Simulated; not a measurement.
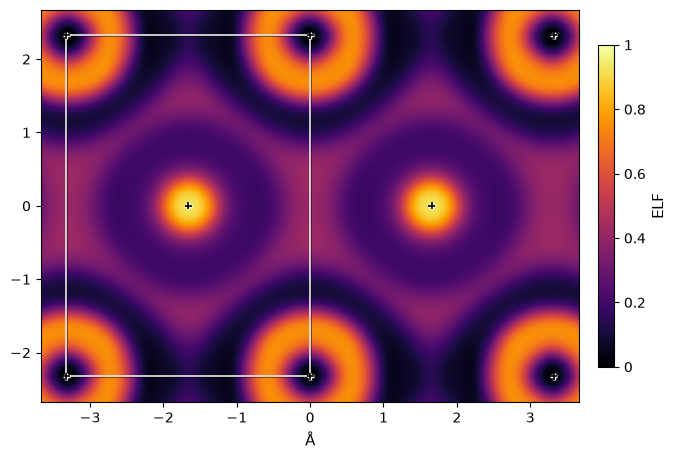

The ELF on a plane through atoms (crosses mark nuclei in the plane).

All numbers below come from DFT, LDA, PAW with the program's default frozen-core files, scalar-relativistic.

Candidates:
A. Ba2N, a = 4.02 Å, b = 4.02 Å, c = 22.23 Å, α = 90.00°, β = 90.00°, γ = 120.00°. Space group R-3m; not relaxed (largest force 0.3 eV/Å); computed pressure about −2 GPa in this cell; computed without spin polarisation.
B. NbH2, a = 3.23 Å, b = 3.23 Å, c = 4.65 Å, α = 90.00°, β = 90.00°, γ = 90.00°. Space group I4/mmm; changed on purpose from its base cell (zz strain of +2 %, PAW files); computed pressure about −11 GPa in this cell; computed without spin polarisation.
C. ScCu, a = 3.32 Å, b = 3.32 Å, c = 3.26 Å, α = 90.00°, β = 90.00°, γ = 90.00°. Space group P4/mmm; changed on purpose from its base cell (equal xx and yy strain of +2 %, PAW files); computed pressure about −10 GPa in this cell; computed without spin polarisation.

Q: Which candidate gave the map?

A: Candidate C: ScCu on the (101̄) plane of the conventional cell, which holds Sc and Cu. Sc–Cu (2.86 Å): the ELF is about 0.25 at the midpoint: no shared electron pair shows on this line. Sc–Sc (3.32 Å): the ELF is about 0.15 at the midpoint: no localised pair shows between them.

Timing: 3 timed runs behind this (inputs of 2 to 3 atoms) took 5 to 8.4 s of wall time each, on one thread of Intel Xeon Platinum 8488C (Sapphire Rapids). Launch command of the longest: `dft run input.yaml --threads 1 --pin off --max-ram 4096MiB --backend cpu --events-out ev --progress --plain --runs-dir out`. The hosts were shared, and the program was a development build.
